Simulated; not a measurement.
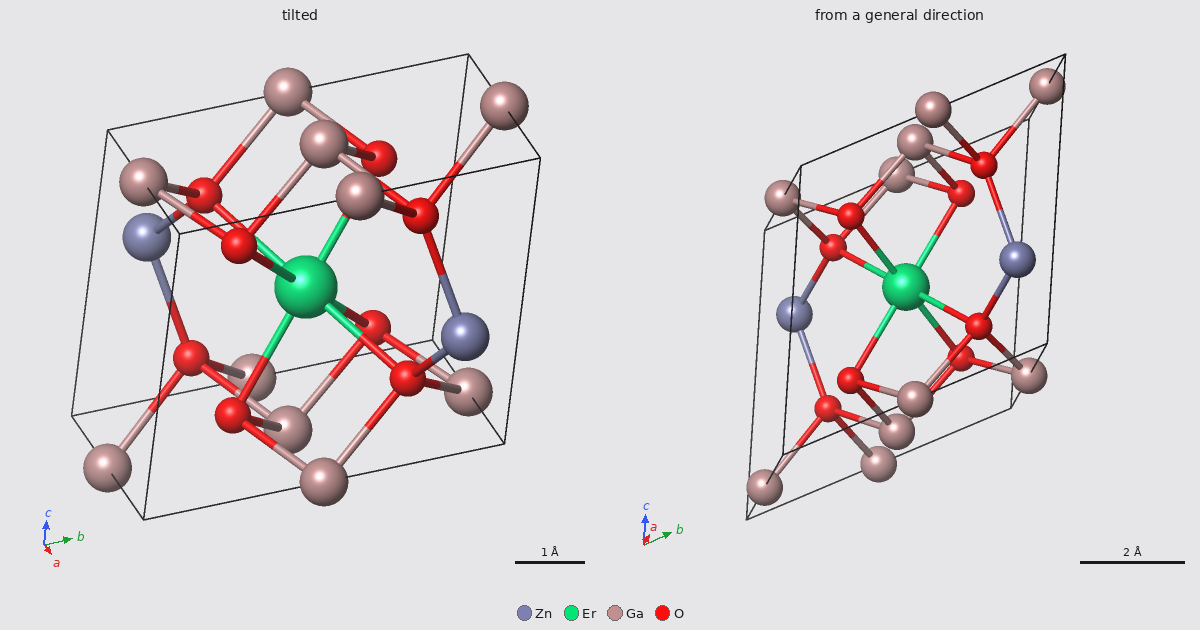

View slightly off an axis and from a general direction, drawn as a ball-and-stick model. The edges of the supercell are marked. The host is ZnGa2O4, in a cell of 14 sites, and the cell carries a charge of -1.

> Where does the cell differ from the host, and how?

Erbium on a gallium site (a substitutional impurity). It is bonded to six O in a distorted octahedral arrangement at about 2.2 Å.

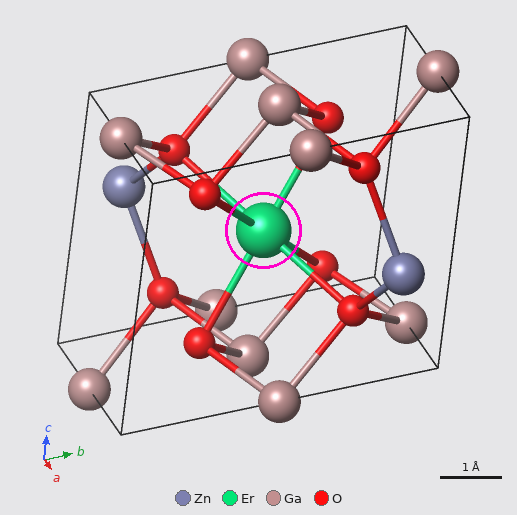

The same cell with a ring at the defect's site.

The atoms were relaxed in the host's cell with the program, DFT PBEsol+U, scalar-relativistic, plane waves, PAW.

Time and hardware: the PBEsol+U relaxation behind this took 11 s of wall time on 8 threads of Arm Neoverse V2. Shared machine; development build.
